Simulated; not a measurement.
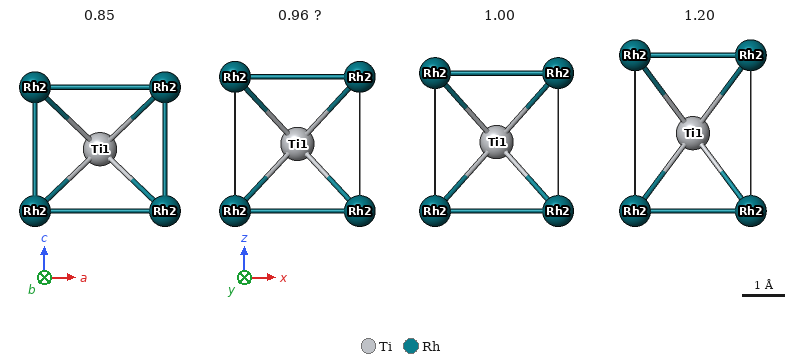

Solid TiRh (P4/mmm): the ratio of the cell's length along z to its lengths across, counted as 1 for the reference, is changed at fixed volume (a c/a path), with the atoms kept at their fractional coordinates. x, y and z are the Cartesian axes of the input. A ball-and-stick model of the cell of the calculation, seen along the b axis.

All numbers below come from DFT PBEsol, scalar-relativistic, plane waves, PAW. (plane-wave cutoff 420 eV; k-point mesh 18 × 18 × 16; occupations gaussian; smearing width 0.15 eV; no spin polarisation). Energies (free energies at the smearing named) are counted from the cell as listed in its source, which wasn't relaxed.

| axial ratio over its reference value | energy change (meV/atom) |
| --- | --- |
| 0.85 | 12.9 |
| 0.92 | 15.0 |
| 0.96 | ? |
| 1.00 | 0.0 |
| 1.05 | −1.2 |
| 1.10 | 13.0 |
| 1.20 | 82.2 |

Fill in the missing row.

A straight line between the two neighbours gives 7.5 meV/atom. A cubic through the four nearest rows (0.85, 0.92, 1.00, 1.05) gives, with Lagrange weights, (−0.0686)(12.9) + (0.5440)(15.0) + (0.6600)(0.0) + (−0.1354)(−1.2) = 7.4 meV/atom. The calculation gives 7.1 meV/atom, so the cubic is 0.3 meV/atom too high and the straight line 0.4 meV/atom too high, as the curve bends upwards here.

The whole profile:

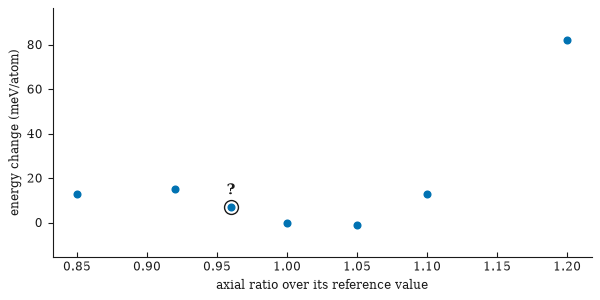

Cost: 7 of the runs behind this (PBEsol single point; inputs of 2 atoms) took 13 to 21 s of wall time each (median 18 s), on one thread of Arm Neoverse V1. Launch command: `dft run input.yaml --threads 1 --pin off --max-ram 2560MiB --backend cpu --events-out ev --progress --plain --runs-dir out`. The hosts were shared with other jobs. The program was a development build.
